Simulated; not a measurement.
Read the following structure.

```
C
1.0
     2.46498    0.00000    0.00000
     1.23249    2.13474    0.00000
     0.98599    0.00000   13.47687
C
8
Direct
  0.15000 0.00000 0.12500
  0.95000 0.00000 0.62500
  0.85000 0.00000 0.87500
  0.05000 0.00000 0.37500
  0.81667 0.66667 0.12500
  0.61667 0.66667 0.62500
  0.18333 0.33333 0.87500
  0.38333 0.33333 0.37500
```

> Characterise the structure given above.

The element is carbon. Space group: P-1 (No. 2). Lattice: primitive triclinic. The cell holds eight atoms. C bonds to three C in a trigonal planar arrangement at 1.42 Å. The contacts within bonding distance build C layers parallel to (001).

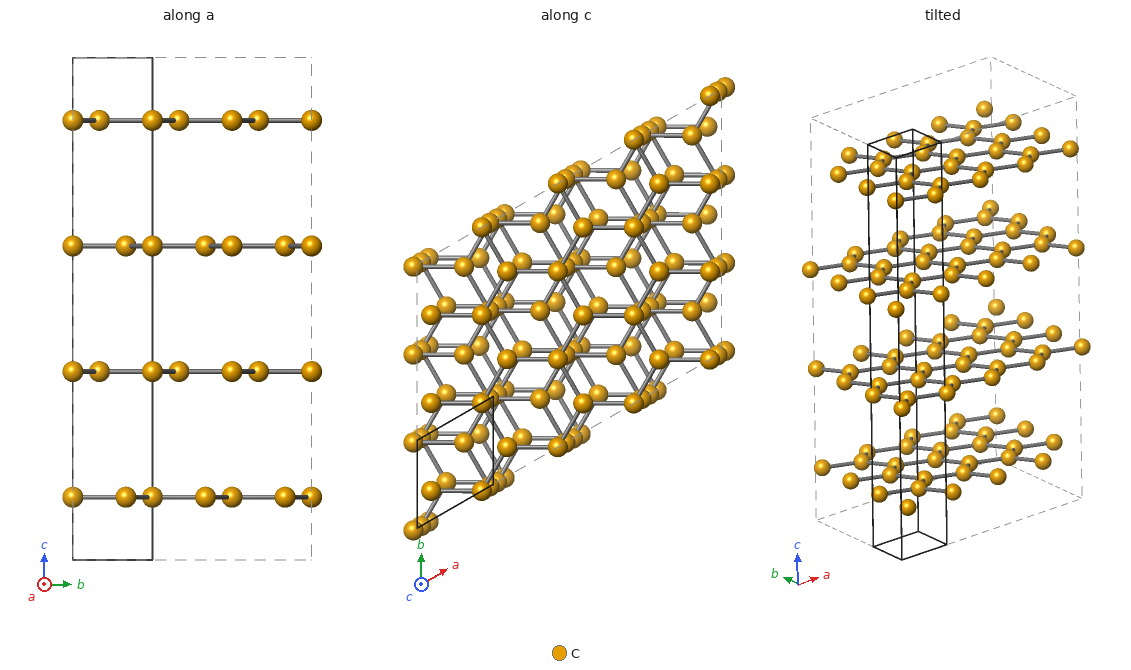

Crystal structure, ball-and-stick style, seen along the a axis, along the c axis and slightly off an axis. One conventional unit cell is drawn solid; the view covers 4×3×1 cells. Colours: carbon orange.

The cell started as a structure as deposited in the Crystallography Open Database. The cell was then strained or its atoms displaced on purpose. It was the input of a calculation with the program.

A run of the PBE+D3(BJ) single point behind this (8 atoms in its input) took 56 s of wall time on 2 threads of Arm Neoverse V1, with a peak memory of 1.3 GiB. Command: `dft run input.yaml --threads 2 --pin off --max-ram 5120MiB --backend cpu --events-out ev --progress --plain --runs-dir out`. The host was shared with other jobs. The program was a development build.
